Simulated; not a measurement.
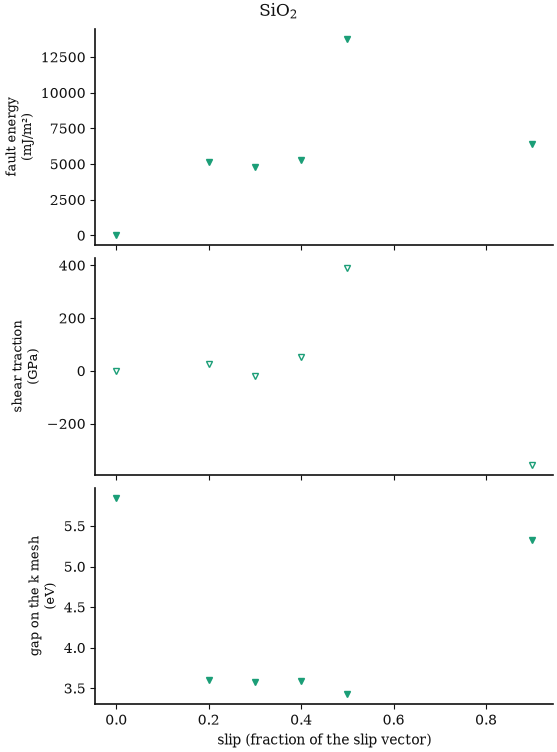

The picture above shows the fault energy, shear traction and gap on the k mesh against slip for SiO₂, space group P3_221 (No. 154).

Starting cell:
```
CELL_PARAMETERS angstrom
-4.91528 0.00000 0.00000
-2.45764 -4.25676 0.00000
0.00000 0.00000 10.84417
ATOMIC_POSITIONS crystal
Si 0.53388 0.00000 0.97173
Si 0.53388 0.00000 0.47173
Si 0.46612 0.53388 0.80507
Si 0.46612 0.53388 0.30507
Si 0.00000 0.46612 0.13840
Si 0.00000 0.46612 0.63840
O 0.13616 0.58985 0.74851
O 0.13616 0.58985 0.24851
O 0.27398 0.13616 0.08185
O 0.27398 0.13616 0.58185
O 0.58985 0.27398 0.91518
O 0.58985 0.27398 0.41518
O 0.86384 0.72602 0.02829
O 0.86384 0.72602 0.52829
O 0.72602 0.41015 0.69495
O 0.72602 0.41015 0.19495
O 0.41015 0.86384 0.86162
O 0.41015 0.86384 0.36162
```

Calculation: rigid slide of a crystal across a plane by tilting cell vector c, one fault a cell, unrelaxed, by plane-wave density functional theory with PAW datasets, free energies less that of the undisturbed cell; scalar-relativistic. Level: PBE with D3(BJ), no spin polarisation.

wave cutoff 420 eV; k mesh 5×5×2; occupations Gaussian; smearing width 0.05 eV; k shift (0, 0, 0) (mesh steps); start relaxed; height of the cut 0 (fraction of cell vector c); slip vector (1, -1) (multiples of cell vectors a and b).

The point at slip 0.1 is left out of the plot. What does the calculation give there?

| slip (fraction of the slip vector) | fault energy (mJ/m²) | shear traction (GPa) | gap on the k mesh (eV) |
| --- | --- | --- | --- |
| 0.1 | 2253.6 | 73 | 4.873 |

Note: atoms far too close at some points of the scan; odd k mesh can miss points on the zone edge.

Time and hardware: 7 of the runs behind this (PBE+D3(BJ) single point; inputs of 18 atoms) took 7.4 to 23 s of wall time each (median 15 s), on 2 threads of Intel Xeon at 2.7 GHz. Launch command: `dft run input.yaml --threads 2 --pin off --max-ram 5120MiB --backend cpu --events-out ev --progress --plain --runs-dir out`. The hosts were shared, and the program was a development build.
